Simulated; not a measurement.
**Geometry relaxation, with input and output: NbAs2 (part 1 of 3)**

The run: geometry relaxation of NbAs2 (slab, 12 atoms in the cell). Method and program: DFT PBEsol, scalar-relativistic, plane waves, PAW, no spin polarisation.

The structure derives from an entry of the Crystallography Open Database. The input holds or restrains some coordinates. It belongs to a series of runs on one base structure; here: clean slab, lower half held. Figures and captions count atoms from 1; the log counts them from 0 in places.

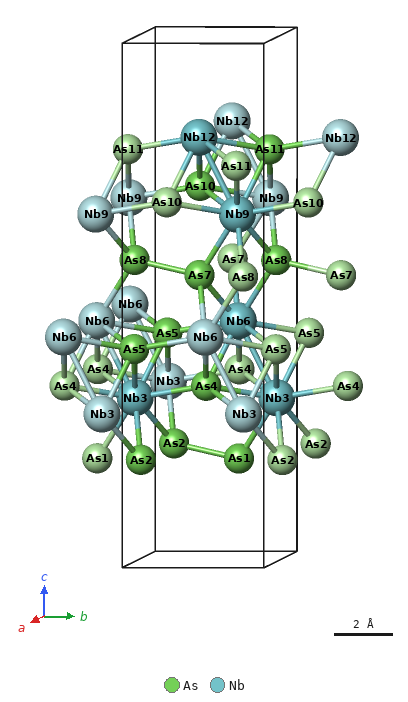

**Figure 1.** The input geometry (ball-and-stick view of the cell of the calculation, with the vacuum cut short, seen slightly off an axis; neighbours outside the cell are drawn fainter; atoms are numbered from 1 in the order of the input). An atom can appear more than once, as a periodic image.

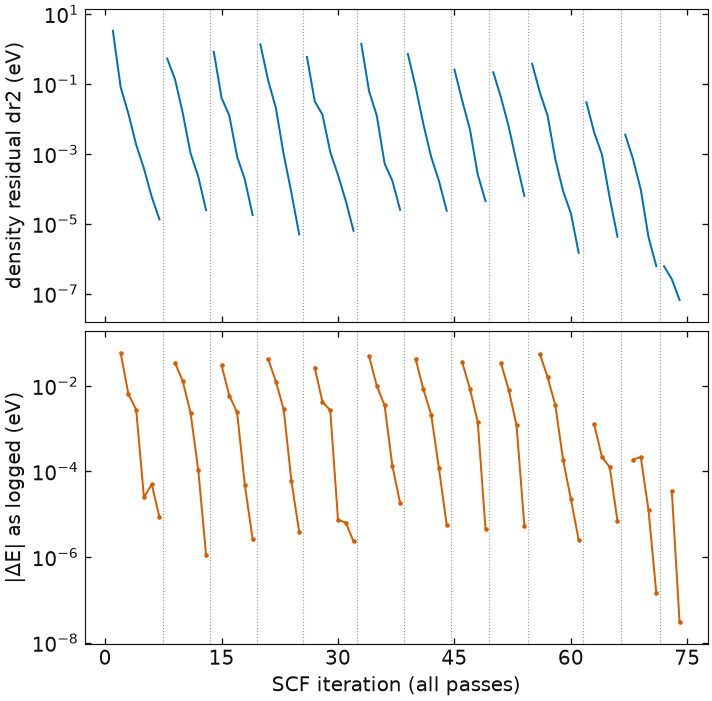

**Figure 2.** Convergence of the self-consistent field: density residual dr2 and size of the energy change against the SCF iteration. The dotted lines part the SCF passes of the relaxation: geometry steps, rejected trials and re-solves on a re-selected basis. The 13 passes take 3 to 7 iterations each, 74 in all.

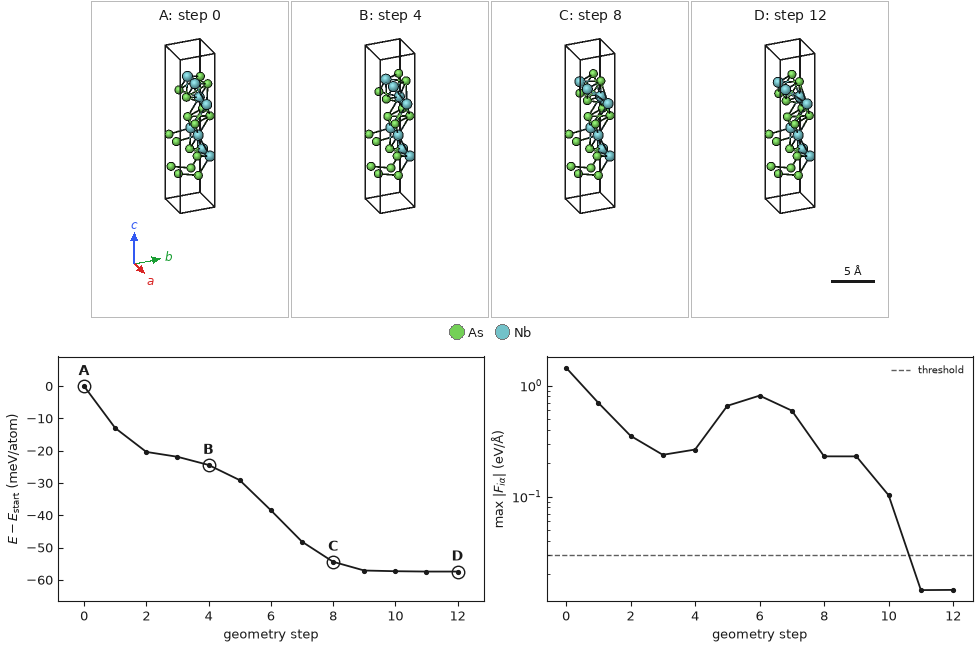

**Figure 3.** Frames of the restrained relaxation (ball-and-stick view of the 2 × 1 repeat of the cell, with the vacuum cut short, seen slightly off an axis) above the curves, on which the letters mark them (the first geometry is step 0 here and step 1 in the log).

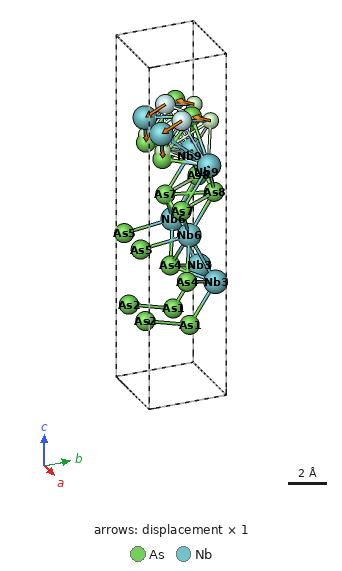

**Figure 4.** Start (faint) and end (solid) with the displacements as orange arrows, at true length (ball-and-stick view of the 2 × 1 repeat of the cell, with the vacuum cut short, seen slightly off an axis). After 12 geometry steps the energy has fallen by 57.4 meV per atom. The largest force component left free by the constraints goes from 1.5 to 0.015 eV/Å. The largest move is that of Nb12, 1.29 Å. By element the largest moves are Nb 1.29 Å, As 1.07 Å. The cell doesn't change. Distances before and after: As10–As11 2.981 → 2.740 Å, Nb9–Nb12 3.014 → 3.231 Å, As10–Nb12 2.720 → 2.554 Å, Nb9–As11 2.720 → 2.880 Å. Among the angles that change: Nb9–Nb12–As11 105.9° → 151.9°, As10–As11–Nb12 163.1° → 117.5°, As10–Nb12–As11 68.1° → 107.6°. (Atoms are counted from 1 in the order of the input.)

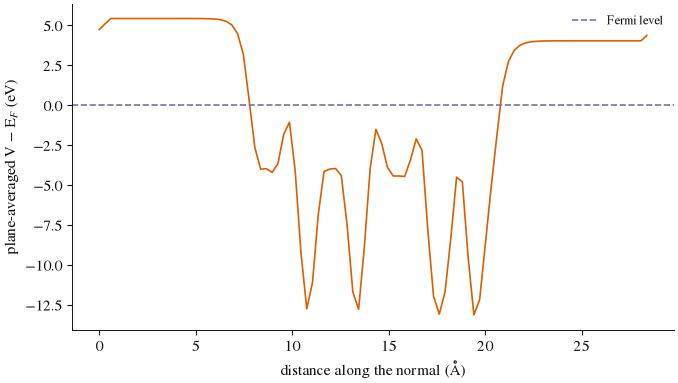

**Figure 5.** Plane average of the electrostatic potential energy of an electron across the cell, from the Fermi level. The vacuum level lies 4.03 eV above the Fermi level on the upper side and 5.43 eV on the lower.

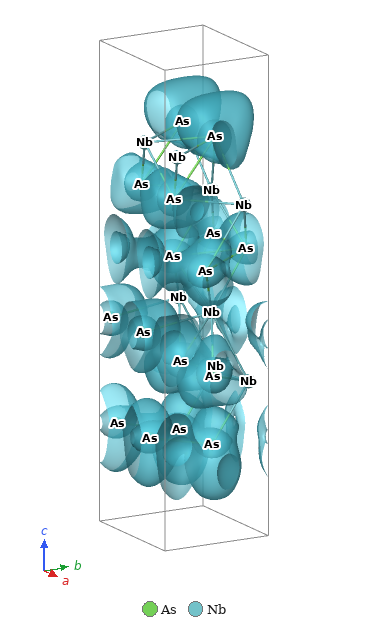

**Figure 6.** Isosurface of the ELF at 0.55 (cyan), seen slightly off an axis. Core shells and regions of very low density are left out. Sticks mark near contacts. Along the contacts the grid gives the following. As–As (2.45 Å): the ELF peaks at about 0.65 between the atoms. Nb–As (2.55 Å): the ELF is about 0.45 at the midpoint. In a PAW calculation such maps are meaningful between the atoms, not at the nuclei.

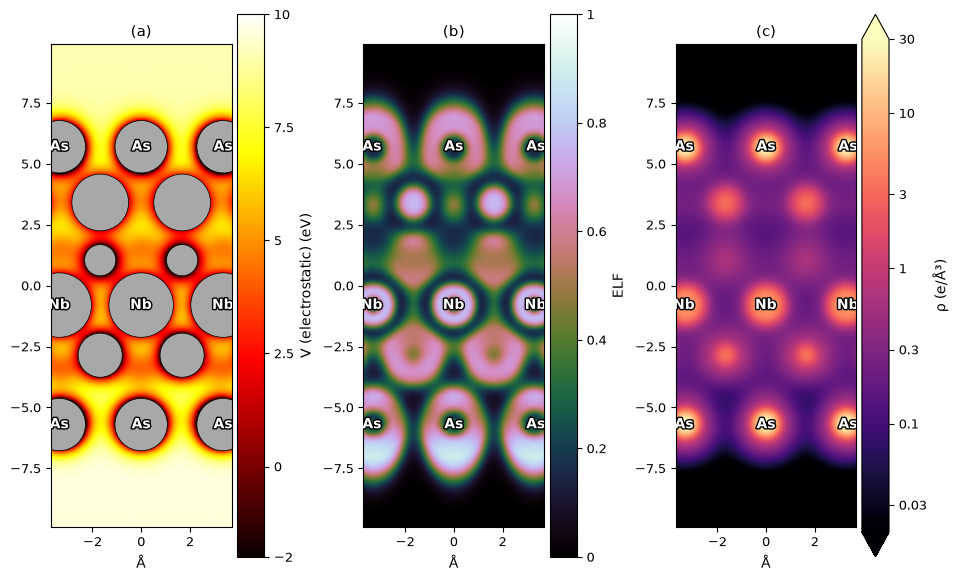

**Figure 7.** (a) electrostatic potential energy of an electron; (b) electron localisation function; (c) valence electron density on the (010) plane of the calculation cell, a cut from vacuum to vacuum. Grey discs, where drawn, cover atomic cores. Atoms in the plane: As and Nb. The density dies away to nearly zero in the vacuum. The strong features right at Nb lie inside the PAW spheres (semicore, d or f shells) and say nothing about bonding.

The input that produced these results follows, with the program's output.

The input:
```yaml
crystal:
  lattice:
    - [3.3614136302, 0.0, 0.0]
    - [-1.6807068151, 4.6665806838, 0.0]
    - [0.0, 0.0, 28.6760351336]
  atoms:
    - { symbol: As, position: [0.3339346666, 0.6678693332, 0.2964147575] }
    - { symbol: As, position: [0.0746752989, 0.1493505979, 0.3097806753] }
    - { symbol: Nb, position: [0.4855068743, 0.9710137487, 0.3749902282] }
    - { symbol: As, position: [0.7695803228, 0.5391606456, 0.395633243] }
    - { symbol: As, position: [0.0476396083, 0.0952792166, 0.4467522087] }
    - { symbol: Nb, position: [0.3317130568, 0.6634261135, 0.4673952236] }
    - { symbol: As, position: [0.7425446322, 0.4850892643, 0.5326047764] }
    - { symbol: As, position: [0.4832852645, 0.966570529, 0.5459706942] }
    - { symbol: Nb, position: [0.8941168399, 0.7882336798, 0.6111802471] }
    - { symbol: As, position: [0.1781902883, 0.3563805767, 0.6318232619] }
    - { symbol: As, position: [0.4562495739, 0.9124991477, 0.6829422277] }
    - { symbol: Nb, position: [0.7403230223, 0.4806460446, 0.7035852425] }
basis:
  ecutwfc: 420
kpoints:
  mp_grid: { grid: [9, 6, 1] }
hamiltonian:
  xc: pbesol
scf:
  occupations: { method: gaussian, width: 0.1 }
output:
  forces: true
  eigenvalues: true
  write_density: true
  write_potential: true
  elf: true
  volumetric_format: npy
relax:
  adjacent_minimum: "off"
  f_tol: 0.03
  max_steps: 70
  constraints: [{ sites: [0, 1, 2, 3, 4, 5] }]
efield:
  axis: 3
  dipole_correction: true
  ramp_width: 0.04
```

Launch command:
```bash
dft run input.yaml --threads 4 --pin off --max-ram 10240MiB --backend cpu --events-out ev --progress --plain --runs-dir out
```

The program's output:
```
Warning: crystal.symmetry: narrowed to the stabiliser of the k-point mesh — unitary ops 2 → 1; excluded 1 operation that carries a point of the 9×6×1 mesh (shift [0, 0, 0]) off the mesh (the run samples exactly the mesh kpoints.mp_grid names, as under crystal.symmetry.detect: false, and its converged state has the mesh's symmetry, not the crystal's; ε∞, the Born charges and the force constants of a linear response (`dielectric:` by the response, `phonons.method: dfpt`) are averaged over those of the crystal's operations that the state keeps within a tolerance, where `mesh_tensors`, `unaveraged_element` or `gamma_mean_max_change_ev_ang2` stands beside them; a row that `dielectric.field_direction` solves alone is averaged likewise, with nothing beside; a Γ-centred mesh of equal divisions is mapped onto itself by every operation and keeps the whole group, as does a half-shifted one under kpoints.further_shifts: images)
Engine: dft, x86_64-unknown-linux-gnu
Pseudopotentials: kind: paw
Pseudopotential: As, paw, valence charge 15, recommended cutoff 420 eV (normal), As.paw
Pseudopotential: Nb, paw, valence charge 13, recommended cutoff 420 eV (normal), Nb.paw
Functional definition: PBEsol
  exchange = pbesol_x
  correlation = pbesol_c
Crystal: 12 atoms, lattice volume = 449.821 Å³
Basis set: ecut = 420 eV, 8861 PW (Γ), exchange–correlation on 48×72×384 points (8 copies of the dense FFT grid, shifted against one another)
Bands: 104, of which v1, the nominal top of the filled ones, is band 86 counted from 1 (85 counted from 0)
Symmetry: 1 space group operations
k-points: 28 of 54 (time reversal used)
Non-local potential: As, projectors of the file, l = 0: 2, l = 1: 2, l = 2: 3, l = 3: 1
Non-local potential: Nb, projectors of the file, l = 0: 3, l = 1: 2, l = 2: 2, l = 3: 1
PAW form: soft (Blöchl's): semilocal exchange-correlation on the pseudo side does not see the compensation charge
PAW frozen core: As, regenerated for the run's functional, and the local potential with it (the file was generated under x = pbe(κ = 0.804, μ = 0.2195149727645171), c = pbe(β = 0.06672455060314922))
PAW frozen core: Nb, regenerated for the run's functional, and the local potential with it (the file was generated under x = pbe(κ = 0.804, μ = 0.2195149727645171), c = pbe(β = 0.06672455060314922))
PAW one-centre angular grid: As, 590 points (default); XC on 64 Gauss nodes
PAW one-centre angular grid: Nb, 590 points (default); XC on 64 Gauss nodes
Initial density: superposition of atomic densities (neutral atoms: chi_scale 0, normalization atom), corrected by the library's trained network
Initial wavefunctions: pseudopotential atomic-orbital guess
Functional: x = pbesol(κ = 0.804, μ = 0.12345679012345678), c = pbesol(β = 0.046)
SCF iter   1: F=—  HF=-56488.910939 eV  |F-HF|=—  |Δ(HF+E_count)|=         —  Δρ=5.84e-3  dr2=3.34e0  ethr=1.77e-3  p=0.128 e·Å  D=5.15e-2 V/Å  ΔV_dip=-1.48 eV  dr2_dipole=2.10e0  V_vac-E_F(+/−)=3.76/5.24 eV  ⟨swp⟩=7.4  Hψ=11084  notcnv=0  defer=21
efield: sawtooth ramp at fractional position 0.9800 (placed from the atoms, in the widest stretch of the axis that holds none; the zero of the levels goes with the place), width 0.0400; the density the first Hamiltonian is built on has a dipole p = 0.128 e·Å; the dipole correction subtracts the counter field D = 5.15e-2 V/Å, which shifts the + side's vacuum level by -1.48 eV against the − side's; the planar-averaged density in the ramp window peaks in size at 1.0e-5 e/Å³
preconditioner: auto → LDOS  [metal: Δε(μ)=0.026 eV  Ē_g=7.292 eV  σ=0.100 eV  W_gap=0.15  n_scr=98 (ndim 8)  ℏωp=13.6 eV  f_vac=0.484  D(μ)=8.29/eV (n_scr^D=38)  β→1.0]
SCF iter   2: F=—  HF=-56488.852410 eV  |F-HF|=—  |Δ(HF+E_count)|=   5.85e-2  Δρ=2.19e-3  dr2=8.13e-2  ethr=1.77e-3  p=0.178 e·Å  D=7.16e-2 V/Å  ΔV_dip=-2.05 eV  dr2_dipole=1.68e-2  V_vac-E_F(+/−)=3.37/5.42 eV  ⟨swp⟩=2.0  Hψ=3495  notcnv=0  defer=190
SCF iter   3: F=—  HF=-56488.846056 eV  |F-HF|=—  |Δ(HF+E_count)|=   6.35e-3  Δρ=9.63e-4  dr2=1.42e-2  ethr=4.73e-5  p=0.182 e·Å  D=7.34e-2 V/Å  ΔV_dip=-2.10 eV  dr2_dipole=7.53e-5  V_vac-E_F(+/−)=3.34/5.45 eV  ⟨swp⟩=3.0  Hψ=5441  notcnv=0  defer=275
SCF iter   4: F=—  HF=-56488.843279 eV  |F-HF|=—  |Δ(HF+E_count)|=   2.78e-3  Δρ=2.63e-4  dr2=1.83e-3  ethr=8.27e-6  p=0.185 e·Å  D=7.45e-2 V/Å  ΔV_dip=-2.14 eV  dr2_dipole=5.50e-7  V_vac-E_F(+/−)=3.30/5.43 eV  ⟨swp⟩=2.2  Hψ=5224  notcnv=0  defer=156
SCF iter   5: F=—  HF=-56488.843304 eV  |F-HF|=—  |Δ(HF+E_count)|=   2.47e-5  Δρ=1.73e-4  dr2=3.85e-4  ethr=1.06e-6  p=0.190 e·Å  D=7.64e-2 V/Å  ΔV_dip=-2.19 eV  dr2_dipole=7.08e-7  V_vac-E_F(+/−)=3.25/5.44 eV  ⟨swp⟩=3.0  Hψ=4013  notcnv=0  defer=156
SCF iter   6: F=—  HF=-56488.843254 eV  |F-HF|=—  |Δ(HF+E_count)|=   5.03e-5  Δρ=5.76e-5  dr2=5.96e-5  ethr=2.24e-7  p=0.192 e·Å  D=7.72e-2 V/Å  ΔV_dip=-2.21 eV  dr2_dipole=2.34e-6  V_vac-E_F(+/−)=3.22/5.44 eV  ⟨swp⟩=2.6  Hψ=3726  notcnv=0  defer=156
SCF iter   7: F=-56488.843255 eV  HF=-56488.843262 eV  |F-HF|=7.37e-6  |Δ(HF+E_count)|=   8.52e-6  Δρ=2.83e-5  dr2=1.34e-5  ethr=1.31e-8  p=0.193 e·Å  D=7.76e-2 V/Å  ΔV_dip=-2.22 eV  dr2_dipole=1.60e-8  V_vac-E_F(+/−)=3.21/5.44 eV  ⟨swp⟩=21.7  Hψ=32037  notcnv=0
SCF 1 converged in 7 iterations: F = -56488.843255 eV  dr2 = 1.34e-5
  greatest PAW one-centre occupation: 0.999 electrons in one spin orbital (limit 2), on the As atom at site 7 (counted from 0), in its partial waves of l = 2
```

Cost: a run of the PBEsol relaxation behind this (12 atoms in its input) needed 3.1 min on 4 threads of AMD EPYC 9R45 (Zen 5), with a peak memory of 2 GiB. The host was shared, so the time is rough. The program was a development build.
